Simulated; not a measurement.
System OsO₂ (space group P4_2/mnm, No. 136); source of the atomic positions: the end point of a relaxation at a target pressure of 8 GPa with DFT PBE, scalar-relativistic, plane waves, PAW.

```cif
data_structure
_symmetry_space_group_name_H-M 'P 1'
_symmetry_Int_Tables_number 1
_cell_length_a 4.4577
_cell_length_b 4.4577
_cell_length_c 3.1911
_cell_angle_alpha 90.000
_cell_angle_beta 90.000
_cell_angle_gamma 90.000
_cell_volume 63.41
loop_
_atom_site_label
_atom_site_type_symbol
_atom_site_fract_x
_atom_site_fract_y
_atom_site_fract_z
_atom_site_occupancy
Os1 Os 0.00000 0.00000 0.00000 1
Os2 Os 0.50000 0.50000 0.50000 1
O1 O 0.30860 0.30860 0.00000 1
O2 O 0.19140 0.80860 0.50000 1
O3 O 0.80860 0.19140 0.50000 1
O4 O 0.69140 0.69140 0.00000 1
```

Bonds are taken as O–Os below 2.3 Å; no other contact counts. The graph is simplified in the usual way: terminal and isolated atoms are pruned, two-connected atoms become edges.

Derive the underlying net.

The result is a binodal (3,6)-connected, three-periodic net: O is a 3-connected node; Os is a 6-connected node, in the ratio 2:1. It is the rtl net, known from rutile. It is a single net, without interpenetration.

| node | links | point symbol | coordination sequence |
| --- | --- | --- | --- |
| O | 3 | 4.6^2 | 3 14 19 62 |
| Os | 6 | 4^2.6^10.8^3 | 6 10 38 34 |

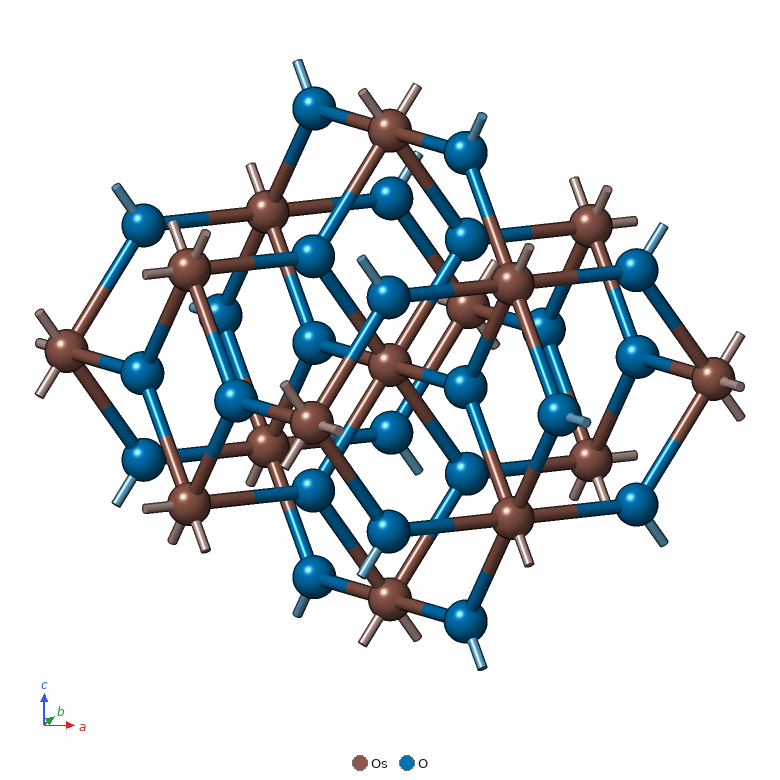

Nodes are coloured by element. Edges to nodes outside the piece are drawn as stubs.

The run behind this (6 atoms in its input) needed 60 s of wall time on one thread (processor not recorded). The program was a development build.
